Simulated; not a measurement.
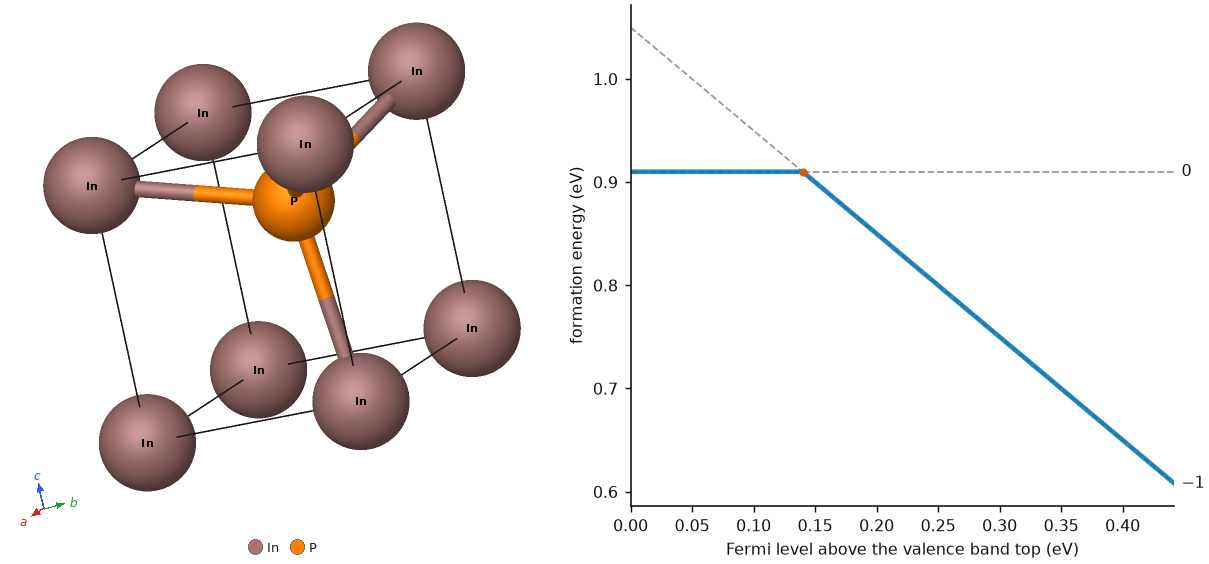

Computed with an electronic-structure code: charge states of a point defect in a periodic supercell, each relaxed, energies over the elements' standard states with the Fermi level at the host's valence band top, point-charge and potential alignment terms added, no band filling term, levels over that top; plane waves with PAW datasets; energies extrapolated to zero smearing. Level: PBE, allowed.

```tsv
setting	value
host atoms in supercell	54
wave cutoff	420 eV
k mesh	2×2×2
occupations	Gaussian
smearing width	0.02 eV
k shift	(0, 0, 0) (mesh steps)
start displacement	0.06 Å
defect kind	substitution
removed element	In
added element	Cd
defect place	(0, 0, 0) (fraction of the host cell vector)
host gap	0.442 eV
static dielectric xx yy zz	(15.08, 15.08, 15.08)
```

Cell as given: a = 4.214 Å, b = 4.214 Å, c = 4.214 Å, α = 60.00°, β = 60.00°, γ = 60.00°; 2 atoms.

Figure. Formation energy of each charge state against the Fermi level for substitution (removed In, added Cd) in InP. The thick line follows the lowest charge state; the axis spans the host's computed gap. The cell is drawn beside the plot.

The stable charge changes at 0.14 eV (0/−1) above the valence band top. Of the charges run, the lowest is 0 at the valence band top, −1 at mid-gap and −1 at the conduction band bottom, 0.44 eV higher. With the Fermi level at mid-gap the formation energy is 0.8 eV against the elements' standard states.

Keep in mind: a crossing between the sampled k points may be missed; charged cell in a neutralising background; coarse k mesh; narrow smearing for a metal; random start near the defect, other minima possible; small supercell; starting moments lost.

Wall time of the runs with 54 atoms in the input: PBE single point, 61 s; PBE relaxation (2 runs), 6.2 to 28 min each. They ran on 8 threads of AMD EPYC (Zen 3). Launch command: `dft run input.yaml --threads 8 --pin off --max-ram 20480MiB --backend cpu --events-out ev --progress --plain --runs-dir out`. The times give a sense of scale, and aren't a controlled comparison. The machines were shared, so the times are rough. The program was a development build.
